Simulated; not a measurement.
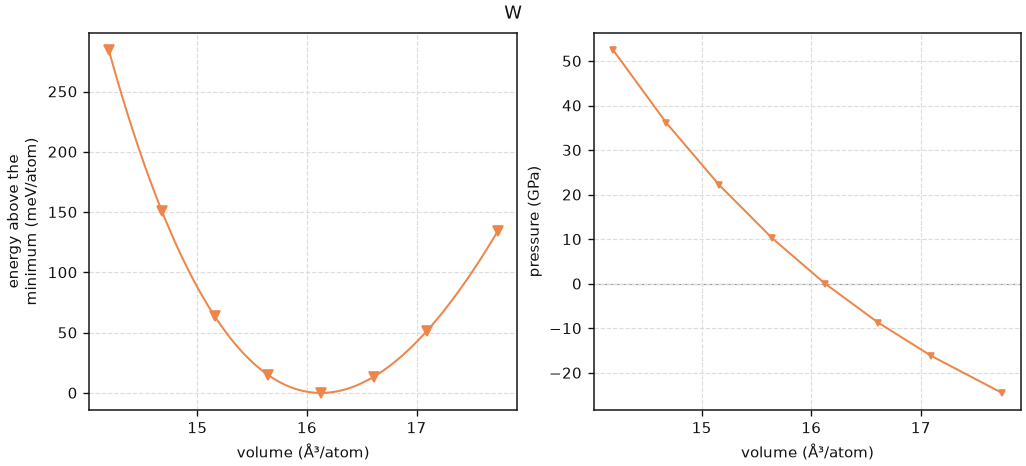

Plotted: energy above the minimum and pressure against volume for W, space group Pm-3n (No. 223).

Cell as given: a = 5.053 Å, b = 5.053 Å, c = 5.053 Å, α = 90.00°, β = 90.00°, γ = 90.00°; 8 atoms.

Method: third-order Birch-Murnaghan fit to density functional energies at scaled volumes of the given relaxed cell, shape and atoms relaxed at each volume (as far as symmetry leaves them free); energies count from the fitted minimum; plane waves with PAW datasets, Γ-centred k mesh. Level: r2SCAN, no spin polarisation.

wave cutoff 500 eV; k mesh 8×8×8; occupations Gaussian; smearing width 0.1 eV.

Question: Give the fitted equation-of-state parameters.

Answer: A third-order Birch–Murnaghan fit gives V0 = 16.13 Å³/atom, B0 = 314 GPa and B′ = 4.2.

Question: How does the pressure vary with volume?

Answer: It falls from 52.47 GPa at volume 14.192 Å³/atom to −24.51 GPa at 17.740 Å³/atom, and changes sign near 16.13 Å³/atom.

The computed values:

```json
{"volume (Å³/atom)": "14.192", "energy above the minimum (meV/atom)": "284.3", "pressure (GPa)": "52.47"}
{"volume (Å³/atom)": "14.676", "energy above the minimum (meV/atom)": "151.0", "pressure (GPa)": "36.16"}
{"volume (Å³/atom)": "15.160", "energy above the minimum (meV/atom)": "63.4", "pressure (GPa)": "22.18"}
{"volume (Å³/atom)": "15.644", "energy above the minimum (meV/atom)": "14.9", "pressure (GPa)": "10.22"}
{"volume (Å³/atom)": "16.127", "energy above the minimum (meV/atom)": "0.0", "pressure (GPa)": "0.00"}
{"volume (Å³/atom)": "16.611", "energy above the minimum (meV/atom)": "13.6", "pressure (GPa)": "-8.73"}
{"volume (Å³/atom)": "17.095", "energy above the minimum (meV/atom)": "51.5", "pressure (GPa)": "-16.20"}
{"volume (Å³/atom)": "17.740", "energy above the minimum (meV/atom)": "134.0", "pressure (GPa)": "-24.51"}
```

Wall times with 8 atoms in the input, where recorded: r2SCAN single point (7 runs), 7.9 to 12 s each on 2 threads of Intel Xeon 6975P-C (Granite Rapids); r2SCAN cell relaxation, 5.7 min on 2 threads of Intel Xeon at 2.5 GHz (Skylake/Cascade Lake). Launch command: `dft run input.yaml --threads 2 --pin off --max-ram 5120MiB --backend cpu --events-out ev --progress --plain --runs-dir out`. This isn't a like-for-like benchmark. The hosts were shared, so the times are rough. The program was a development build.
